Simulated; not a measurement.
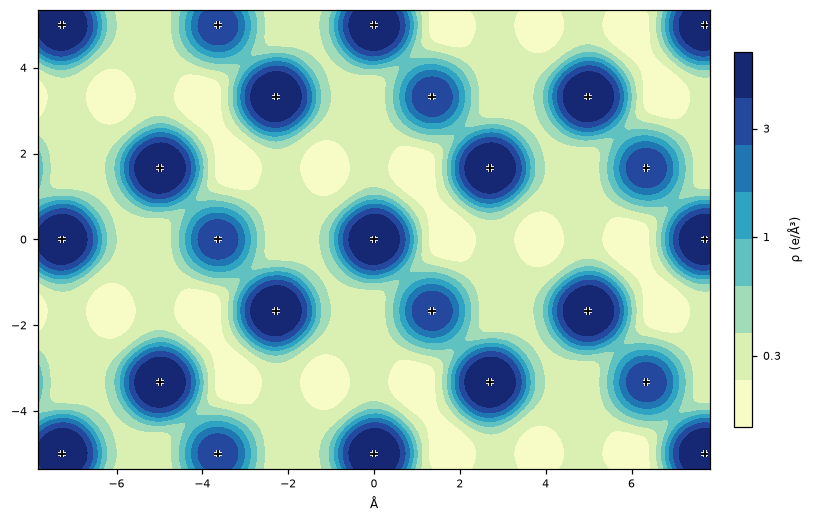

The valence pseudo-density on a plane through atoms (crosses mark nuclei in the plane).

Method: DFT r2SCAN, scalar-relativistic, plane waves, PAW.

Candidates:
A. Mo₂N, a = 2.88 Å, b = 2.88 Å, c = 14.97 Å, α = 90.00°, β = 90.00°, γ = 120.00°. Space group R-3m; a structure from a database of computed crystals, not necessarily the ambient phase; computed without spin polarisation.
B. Si, a = 3.83 Å, b = 3.83 Å, c = 6.34 Å, α = 90.00°, β = 90.00°, γ = 120.00°. Space group P6₃/mmc; a structure from a database of computed crystals, not necessarily the ambient phase.

Q: Which candidate gave the map?

A: Candidate A: Mo₂N on the (110) plane of the conventional cell, which holds Mo and N. Mo–N (2.15 Å): the density is about 0.64 e/Å³ at the midpoint. Mo–Mo (2.82 Å): ρ at the midpoint is about 0.35 e/Å³.

Time and hardware: of two timed runs behind this (r2SCAN cell relaxation), the shorter needed 60 s of wall time and the longer 4.1 min, on one thread of AMD EPYC (Zen 3) or Intel Xeon Platinum 8259CL (Skylake/Cascade Lake). Shared hosts; development build.
